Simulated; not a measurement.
# AgCl: what the fields show

Input file:

```
crystal:
  lattice:
    - [3.9166762094, 0.0, 0.193645832]
    - [0.0, 3.9212466038, 0.0]
    - [-0.2730111637, 0.0, 5.5375273488]
  atoms:
    - { symbol: Ag, position: [0.2500548782, 0.25, 0.2500031853] }
    - { symbol: Ag, position: [0.7499451218, 0.75, 0.7499968147] }
    - { symbol: Cl, position: [0.7500376905, 0.75, 0.2499964643] }
    - { symbol: Cl, position: [0.2499623095, 0.25, 0.7500035357] }
kpoints:
  mp_grid: { grid: [4, 4, 4] }
hamiltonian:
  xc: r2scan
scf:
  occupations: { method: fixed }
  n_extra_bands: 5
output:
  forces: true
  stress: true
  eigenvalues: true
  write_density: true
  write_potential: true
  elf: true
  volumetric_format: npy
```

Run with:

```sh
dft run input.yaml --threads 4 --pin off --max-ram 4608MiB --backend cpu --events-out ev --progress --plain --runs-dir out
```

Below, planes, directions and counts refer to the conventional cell (a = 5.55 Å, b = 5.55 Å, c = 5.54 Å, α = 89.99°, β = 89.99°, γ = 90.00°).

Space group Fm-3m (the run itself found P21/m); a cell that goes back to a database of computed crystals (as listed there, or changed since), not necessarily the ambient phase; started from the database structure prototype, which need not be the ambient phase.

Theory: DFT, r2SCAN, plane waves, PAW.

In a PAW calculation such maps are meaningful between the atoms, not at the nuclei.

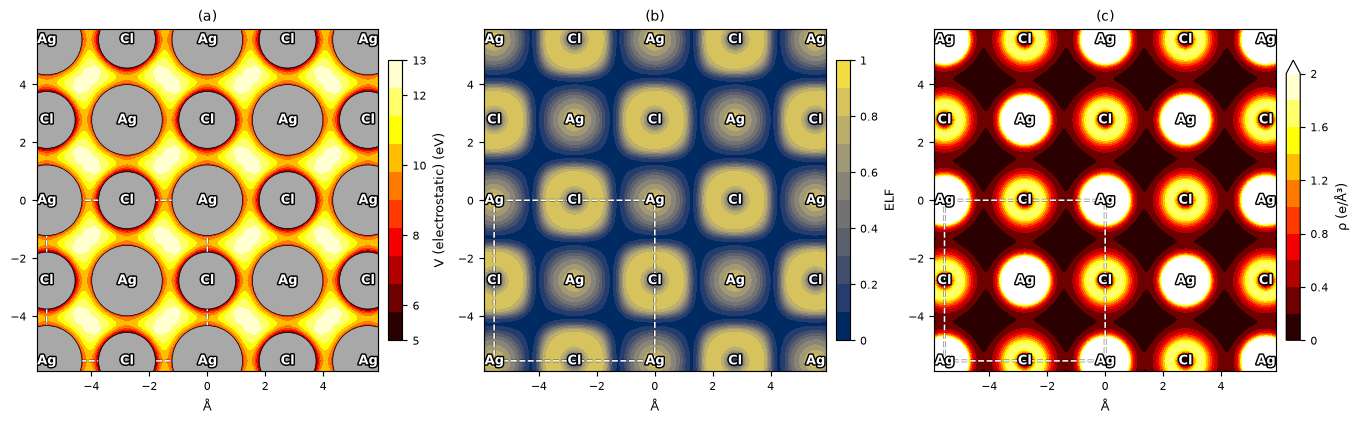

Figure 1. (a) electrostatic potential (local pseudopotential plus Hartree) felt by an electron; (b) ELF; (c) valence pseudo-density on the (001) plane of the conventional cell. Grey discs cover the atomic cores in the potential map.

**What does the map show?**

The plane passes through Ag and Cl nuclei. Ag–Cl (2.77 Å): ρ at the midpoint is about 0.22 e/Å³; the ELF peaks at about 0.85 in the valence shell of Cl, 0.8 Å from its nucleus, and drops to about 0.10 between the two atoms; no localised pair shows between them. Between the atoms the lowest density in this plane is 0.05 e/Å³. The features right at Ag lie inside the PAW spheres, where the map follows smoothed inner orbitals and isn't to be read closely. Outside the cores the potential energy rises away from the atoms and is highest about 1.8 Å from the nearest atoms; its zero is arbitrary.

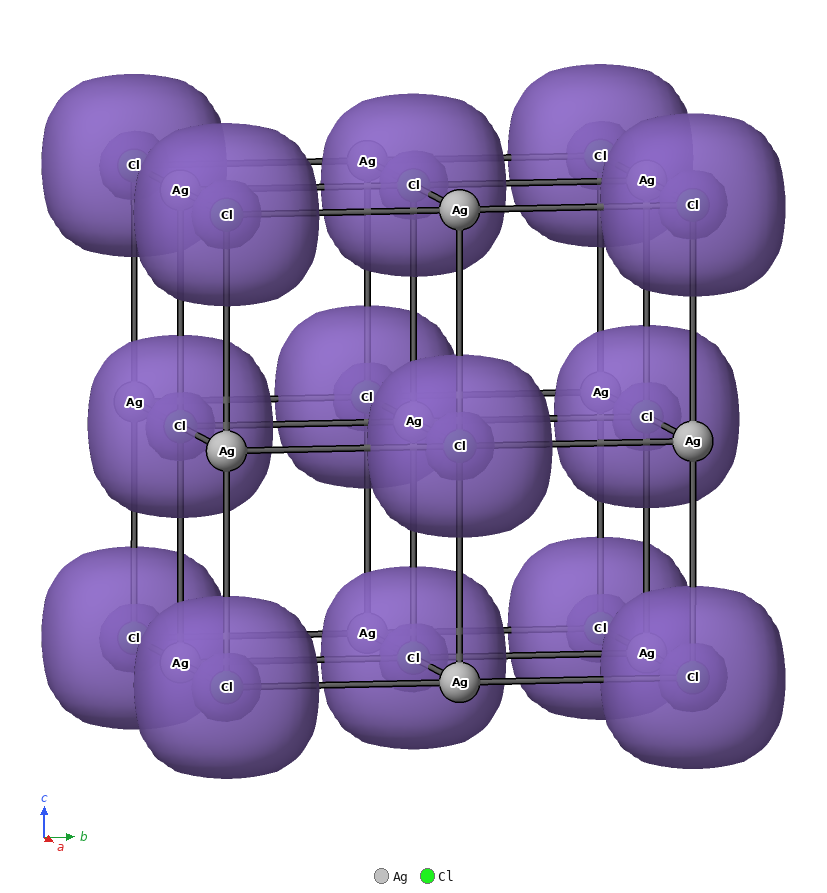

Figure 2. Isosurface of the electron localisation function at 0.7 (purple), seen slightly off an axis. Core shells and regions of very low density are left out. Sticks mark near contacts.

**Describe the localisation domains.**

The surface consists of four regions wrapped around Cl (the valence shell of each), counted in one cell of 8 atoms. Regions shared between cells count once.

**Does the calculation make it a metal, or give it a gap?**

It is gapped, with a Kohn–Sham gap of 1.5 eV on the k-point mesh, an upper bound to the gap of this method.

The r2SCAN single point behind this (4 atoms in its input) took 6.7 s on 4 threads of Intel Xeon at 2.5 GHz (Skylake/Cascade Lake), with a peak memory of 0.62 GiB. The host was shared, so the time is rough. The program was a development build.
